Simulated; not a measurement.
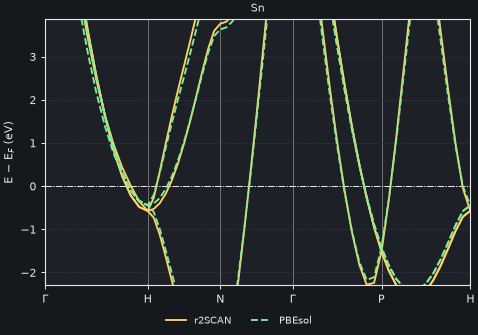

Band structures of bcc Sn, space group Im-3m (No. 229), 1 atom in the primitive cell (cubic a = 3.789 Å), by two methods on the same cell. Each is counted from its own Fermi level.

Q: What changes from one method to the other?

A: Both give a metal. Levels within 1 eV of the Fermi level in either run differ by 0.08 eV on average and by 0.14 eV at most (between H and N). Filled levels 1 to 5 eV under it lie 0.12 eV higher on average in PBEsol than in r2SCAN.

Settings. r2SCAN: all-electron LAPW, no spin polarisation, no spin-orbit coupling, 10×10×10 k mesh, Fermi-Dirac smearing of 0.05 eV. PBEsol: all-electron LAPW, no spin polarisation, no spin-orbit coupling, 10×10×10 k mesh, Fermi-Dirac smearing of 0.05 eV.

Spin-orbit coupling is left out, which matters for Sn. This isn't the form of Sn at room conditions, which is tetragonal (white tin).

Wall-clock times: PBEsol band structure, 5.9 s on one thread of Arm Neoverse V1; r2SCAN band structure, 8.4 s on one thread of AMD EPYC 7R43 (Zen 3). The times give a sense of scale, and aren't a controlled comparison. The hosts were shared, and the program was a development build.
